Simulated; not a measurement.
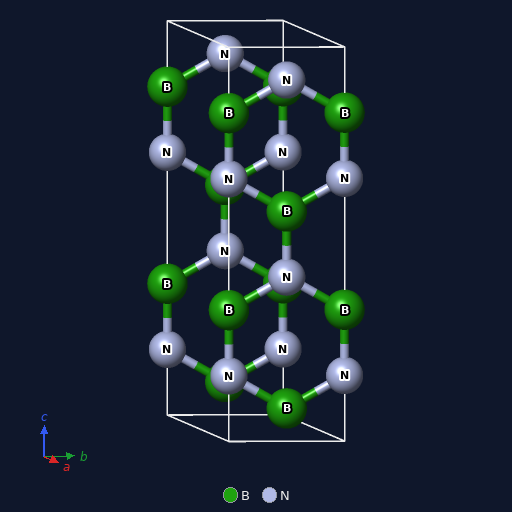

System: BN, space group Fmm2 (No. 42). The picture shows the cell.

Structure:
```
CELL_PARAMETERS angstrom
1.25384 -3.33948 0.00000
2.50768 0.00000 0.00000
0.00000 0.00000 8.67533
ATOMIC_POSITIONS crystal
B 0.00000 0.00000 0.83335
B 0.00000 0.50000 0.08335
B 0.00000 0.00000 0.33335
B 0.00000 0.50000 0.58335
N 0.00000 0.00000 0.16660
N 0.00000 0.50000 0.41660
N 0.00000 0.00000 0.66660
N 0.00000 0.50000 0.91660
```

Method: rigid opening of a crystal across a plane by lengthening cell vector c along the normal, one cut a cell, unrelaxed, by plane-wave density functional theory with PAW datasets, free energies less that of the undisturbed cell; scalar-relativistic. Level: PBE with D3(BJ), no spin polarisation.

```json
{"setting": "wave cutoff", "value": "420 eV"}
{"setting": "k mesh", "value": "7×9×3"}
{"setting": "occupations", "value": "Gaussian"}
{"setting": "smearing width", "value": "0.05 eV"}
{"setting": "k shift", "value": "(0, 0, 0) (mesh steps)"}
{"setting": "start", "value": "relaxed"}
{"setting": "height of the cut", "value": "0 (fraction of cell vector c)"}
```

Predict the separation energy and traction against opening. The opening takes the values −0.30, −0.15, 0.00, 0.25, 0.50, 0.75, 1.00, 1.50, 2.00, 3.00, 4.50, 6.00 Å.

The energy levels off at about 12800 mJ/m², the work of separating the two rigid halves, or 6410 mJ/m² for each new face on average. The energy rises on both sides of the starting structure, which is therefore a minimum along this path. The separation energy is 5270.9 mJ/m² at opening −0.30 Å and 12825.1 mJ/m² at 6.00 Å; the lowest computed point is at opening 0.00 Å (0.0 mJ/m²), in a single well. The traction goes from −466 GPa at opening −0.30 Å to 0 GPa at 6.00 Å, not monotonically, with a high of 95 GPa at 0.50 Å.

```json
{"opening (Å)": "-0.30", "separation energy (mJ/m²)": "5270.9", "traction (GPa)": "-466"}
{"opening (Å)": "-0.15", "separation energy (mJ/m²)": "967.6", "traction (GPa)": "-148"}
{"opening (Å)": "0.00", "separation energy (mJ/m²)": "0.0", "traction (GPa)": "0"}
{"opening (Å)": "0.25", "separation energy (mJ/m²)": "1334.9", "traction (GPa)": "86"}
{"opening (Å)": "0.50", "separation energy (mJ/m²)": "3686.1", "traction (GPa)": "95"}
{"opening (Å)": "0.75", "separation energy (mJ/m²)": "5899.8", "traction (GPa)": "84"}
{"opening (Å)": "1.00", "separation energy (mJ/m²)": "7844.2", "traction (GPa)": "71"}
{"opening (Å)": "1.50", "separation energy (mJ/m²)": "10581.9", "traction (GPa)": "37"}
{"opening (Å)": "2.00", "separation energy (mJ/m²)": "11825.6", "traction (GPa)": "16"}
{"opening (Å)": "3.00", "separation energy (mJ/m²)": "12602.1", "traction (GPa)": "3"}
{"opening (Å)": "4.50", "separation energy (mJ/m²)": "12777.4", "traction (GPa)": "0"}
{"opening (Å)": "6.00", "separation energy (mJ/m²)": "12825.1", "traction (GPa)": "0"}
```

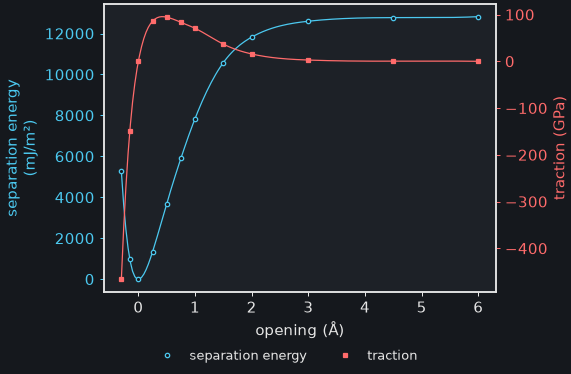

Caveats: gap closes along the scan on a mesh chosen for the insulator; no spin polarisation, a magnetic state may lie lower; odd k mesh can miss points on the zone edge.

Time and hardware: 12 of the runs behind this (PBE+D3(BJ) single point; inputs of 8 atoms) took 2.1 to 7.9 s of wall time each (median 3.2 s), on 2 threads of Intel Xeon 6975P-C (Granite Rapids). Launch command: `dft run input.yaml --threads 2 --pin off --max-ram 5120MiB --backend cpu --events-out ev --progress --plain --runs-dir out`. The hosts were shared, and the program was a development build.
